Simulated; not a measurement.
# MgS (F-43m): reference runs

Aim: a first look at MgS with PBE, on the cell as given and on a disturbed one.

All numbers are computed with an electronic-structure code; they aren't measurements. Logs are shortened: lines on timing, memory, paths and dates and some standing lists are left out, and cuts for length are marked.

**1. Starting point**

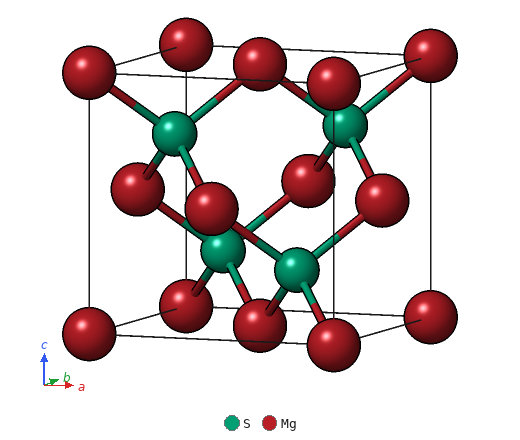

The structure, seen slightly off an axis (sulfur teal, magnesium red).

The cell comes from a database or a generator and needn't be the stable form of this composition.

**2. Single point, PBE**

File input.yaml:

```yaml
crystal:
  lattice:
    - [0.0, 2.8331200468, 2.8331200468]
    - [2.8331200468, 0.0, 2.8331200468]
    - [2.8331200468, 2.8331200468, 0.0]
  atoms:
    - { symbol: S, position: [0.25, 0.25, 0.25] }
    - { symbol: Mg, position: [0.0, 0.0, 0.0] }
kpoints:
  mp_grid: { grid: [8, 8, 8] }
scf:
  occupations: { method: fermi_dirac, width: 0.05 }
hamiltonian:
  xc: pbe
  pseudopotentials: { kind: all_electron, lapw: { basis_error: 0.001 } }
output:
  forces: true
  stress: true
  eigenvalues: true
  populations: true
```

Potentials or basis: all-electron LAPW, scalar-relativistic.

On the command line:

```
$ dft run input.yaml --threads 1 --pin off --max-ram 3072MiB --backend cpu --events-out ev --progress --plain --runs-dir out
```

The log of the run:

```text
Warning: RAYON_NUM_THREADS=1 ignored (pool sized by the plan → 1); use --threads N
S: projections on atomic orbitals take those of the free atom 1s2 2s2 2p6 3s2 3p4, of charge +0.00 (hamiltonian.pseudopotentials.projection_atoms)
Mg: projections on atomic orbitals take those of the free atom 1s2 2s2 2p6 3s2, of charge +0.00 (hamiltonian.pseudopotentials.projection_atoms)
LAPW: plane waves up to 7.389 Å⁻¹, error target 1.0e-3 eV per atom; small_component_spin mean_spin; Mg in spheres of 1.257 Å, 10 of its electrons in bands, Dirac shells []; S in spheres of 1.196 Å, 14 of its electrons in bands, Dirac shells [] (how accurate: hamiltonian.pseudopotentials.lapw.basis_error, Limitations)
Engine: dft, aarch64-unknown-linux-gnu
Pseudopotentials: kind: all_electron
Pseudopotential: S, LAPW, valence charge 14, lapw/all_electron/scalar/gaussian/S, Koelling and Harmon's equation, gaussian nucleus
Pseudopotential: Mg, LAPW, valence charge 10, lapw/all_electron/scalar/gaussian/Mg, Koelling and Harmon's equation, gaussian nucleus
Functional definition: PBE
  parameter kappa = 0.804
  parameter beta = 0.06672455060314922
  exchange = pbe_x(kappa = kappa, mu = beta*pi^2/3)
  correlation = pbe_c(beta = beta)
Crystal: 2 atoms, lattice volume = 45.480 Å³
Basis set: ecut = 207.99985052879484 eV, 331 PW (Γ), exchange–correlation at level 2
Bands: 16, of which v1, the nominal top of the filled ones, is band 12 counted from 1 (11 counted from 0)
Symmetry: 24 space group operations
Space group: F-43m (ITA 216), of the structure as read, at distance tolerance 3.6e-5 Å
k-points: 29 of 512 (time reversal used)
Non-local potential: S, projectors of the file, none
Non-local potential: Mg, projectors of the file, none
Initial density: superposition of atomic densities (chi_scale 0.1, normalization cell, long waves kept (reshape's long-wave potential 0.00 eV rms))
Initial wavefunctions: plane waves of lowest kinetic energy (no species holds an atomic orbital)
Functional: x = pbe(κ = 0.804, μ = 0.2195149727645171), c = pbe(β = 0.06672455060314922)
iter 1 solved again at ethr=6.39e-3 eV; its pass at ethr=1.00e-1 eV (dr2=1.53e0 eV) is discarded
SCF iter   1: F=—  HF=-16317.419418 eV  |F-HF|=—  |Δ(HF+E_count)|=         —  Δρ=4.15e-2  dr2=1.53e0  ethr=6.39e-3  ⟨swp⟩=2.0  Hψ=3219  notcnv=0
preconditioner: auto → none  [insulator: Δε(μ)=4.136 eV  Ē_g=11.741 eV  σ=0.050 eV  W_gap=1.00  n_scr=14 (ndim 8)  ℏωp=15.6 eV  f_vac=0.004  D(μ)=0.00/eV (n_scr^D=0)  ε∞_Penn≈2.8]
iter 2 solved again at ethr=1.23e-4 eV; its pass at ethr=6.39e-3 eV (dr2=2.96e-2 eV) is discarded
SCF iter   2: F=—  HF=-16316.909197 eV  |F-HF|=—  |Δ(HF+E_count)|=   5.10e-1  Δρ=1.01e-2  dr2=2.95e-2  ethr=1.23e-4  ⟨swp⟩=2.1  Hψ=2437  notcnv=0
SCF iter   3: F=—  HF=-16316.906540 eV  |F-HF|=—  |Δ(HF+E_count)|=         —  Δρ=5.47e-3  dr2=1.49e-2  ethr=1.23e-4  ⟨swp⟩=2.0  Hψ=1392  notcnv=0
the basis was enlarged: its passes take 160.7 KiB over the memory plan, 1 of 1 planned eigensolver slots
SCF iter   4: F=—  HF=-16316.910729 eV  |F-HF|=—  |Δ(HF+E_count)|=   4.19e-3  Δρ=2.15e-3  dr2=2.36e-3  ethr=6.23e-5  ⟨swp⟩=2.0  Hψ=1377  notcnv=0
SCF iter   5: F=—  HF=-16316.911354 eV  |F-HF|=—  |Δ(HF+E_count)|=   6.25e-4  Δρ=4.51e-4  dr2=1.16e-4  ethr=9.84e-6  ⟨swp⟩=2.0  Hψ=1289  notcnv=0
SCF iter   6: F=—  HF=-16316.911408 eV  |F-HF|=—  |Δ(HF+E_count)|=   5.32e-5  Δρ=5.59e-5  dr2=2.06e-6  ethr=4.82e-7  ⟨swp⟩=2.9  Hψ=1306  notcnv=0
SCF iter   7: F=-16316.911410 eV  HF=-16316.911410 eV  |F-HF|=1.36e-8  |Δ(HF+E_count)|=   2.29e-6  Δρ=3.87e-6  dr2=7.26e-9  ethr=8.58e-9  ⟨swp⟩=3.0  Hψ=1373  notcnv=0
SCF 1 converged in 7 iterations: F = -16316.911410 eV  dr2 = 7.26e-9
SCF converged after 7 iterations
Free energy (F): -16316.911410 eV
Harris-Foulkes:  -16316.911410 eV  (|F-HF|=1.36e-8)
Internal energy: -16316.911410 eV  (E = F + TS)
E sigma→0 (E₀):  -16316.911410 eV
Fermi energy:    5.145580 eV
--- Per-component energies (eV) ---
  E_band       = -1632.936939
  E_kinetic    = 16372.156642
  E_xc         = -1147.155299
  E_electrostatic = -31541.912753  (all electrons and nuclei)
  E_smearing   = -0.000000  (= −TS)
  E_closure    = 0.000000  (closes the sum)
  E_atoms      = -16308.471871  (free atoms, spherical and without spin; not in F)
  Σ components = -16316.911410   (vs F -16316.911410, Δ=0.00e0)
  Basis errors (estimates in eV, not in F): energy 4.9e-4 per atom: plane waves 4.5e-4 (2.7e-4 summed), levels above the bands 2.7e-67, relativity 8.5e-8, radial functions 4.3e-5, core shells 4.1e-14; eigenvalues (radial functions only) 3.7e-6; not estimated: angular momenta, meshes, grids; target (lapw.basis_error) 1.0e-3; muffin-tin radii Mg 1.257 Å, S 1.196 Å
--- Forces (eV/Å), atoms counted from 1 ---
  atom   1  S     -0.00000000     0.00000000     0.00000000
  atom   2  Mg     0.00000000    -0.00000000    -0.00000000
  max |Σ_I F_I| component: 4.16e-17 eV/Å
--- Stress (GPa, compression-positive) ---
        0.945527       0.000000      -0.000000
        0.000000       0.945527       0.000000
       -0.000000       0.000000       0.945527
  P = ⅓ Tr σ = 0.9455 GPa (9.455 kbar)
--- Band table (eV; the first three rows and the last of 29) ---
  k-point 0: bands = ["-199.7466", "-144.5115", "-144.5115", "-144.5115", "-70.4255", "-37.1822", "-37.1822", "-37.1822", "-7.9041", "3.3541", "3.3541", "3.3541", "6.8027", "11.2791", "11.2791", "11.2791"]
  k-point 1: bands = ["-199.7466", "-144.5115", "-144.5115", "-144.5115", "-70.4255", "-37.1825", "-37.1822", "-37.1822", "-7.8167", "2.6770", "3.3014", "3.3014", "7.4613", "11.0920", "11.4553", "11.4553"]
  k-point 2: bands = ["-199.7466", "-144.5115", "-144.5115", "-144.5115", "-70.4255", "-37.1834", "-37.1824", "-37.1824", "-7.5907", "1.5115", "3.1822", "3.1822", "8.3159", "11.1268", "11.4933", "11.4933"]
  k-point 28: bands = ["-199.7466", "-144.5115", "-144.5115", "-144.5115", "-70.4254", "-37.1842", "-37.1836", "-37.1831", "-6.9955", "1.0671", "1.5358", "2.0413", "8.8842", "11.2478", "11.5335", "11.8772"]
--- Löwdin populations: 2 sites ---
  site symbol       q [e]
     0      S     17.2827
     1     Mg     10.5855
  spilling = 0.004705 (of n_electrons = 28.000000)
```

It took 7.7 s on 1 thread of Arm Neoverse V1, shared host; peak memory 0.23 GiB.

Results:

| Quantity | Value |
| --- | --- |
| Free energy | -16316.9114 eV |
| Pressure | 0.9 GPa |
| Band gap on the k mesh | 3.45 eV, direct |
| Loewdin charges | S -1.28; Mg +1.41 e |

Caveat: the atomic charges don't sum to the cell's charge. A k mesh can miss the band edges.

**3. Single point, PBE (atoms moved at random, drawn with an rms of 0.05 Å)**

input.yaml, as its differences from that of step 2:

```diff
@@ -6,4 +6,4 @@
   atoms:
-    - { symbol: S, position: [0.25, 0.25, 0.25] }
-    - { symbol: Mg, position: [0.0, 0.0, 0.0] }
+    - { symbol: S, position: [0.257793, 0.246665, 0.250283] }
+    - { symbol: Mg, position: [-0.01286, 0.011069, 0.003398] }
 kpoints:
```

Potentials or basis: all-electron LAPW, scalar-relativistic.

On the command line:

```
$ dft run input.yaml --threads 1 --pin off --max-ram 3072MiB --backend cpu --events-out ev --progress --plain --runs-dir out
```

It took 32 s on 1 thread of Arm Neoverse V1, shared host; peak memory 0.36 GiB.

Results (log left out):

| Item | Value |
| --- | --- |
| Free energy | -16316.8959 eV |
| Pressure | 1.1 GPa |
| Largest force | 0.444 eV/Å |
| Band gap on the k mesh | 3.37 eV, direct |
| Loewdin charges | S -1.28; Mg +1.42 e |

Forces in eV/Å, atoms in the order of the input:
```
S    0.296 -0.296 -0.148
Mg  -0.296  0.296  0.148
```

Stress tensor (GPa, compression positive):
```
 1.05 -0.52 -1.12
-0.52  1.05  1.12
-1.12  1.12  1.13
```

Levels at points of the mesh, in eV from the valence-band top:
| k point | band 10 | band 11 | band 12 | band 13 | band 14 | band 15 |
| --- | --- | --- | --- | --- | --- | --- |
| (0.00, 0.00, 0.00) | -0.18 | -0.05 | 0.00 | 3.37 | 7.84 | 7.84 |
| (0.00, 0.00, -0.50) | -3.18 | -0.48 | -0.34 | 5.02 | 7.46 | 7.61 |
| (0.00, -0.50, 0.00) | -3.14 | -0.48 | -0.38 | 5.02 | 7.45 | 7.57 |
| (0.00, -0.50, -0.50) | -2.88 | -1.15 | -1.05 | 3.81 | 5.56 | 11.05 |
| (-0.50, 0.00, 0.00) | -3.26 | -0.38 | -0.33 | 5.04 | 7.56 | 7.61 |
| (-0.50, -0.50, 0.00) | -2.88 | -1.11 | -1.08 | 3.81 | 5.56 | 11.05 |

Caveat: the atomic charges don't sum to the cell's charge.
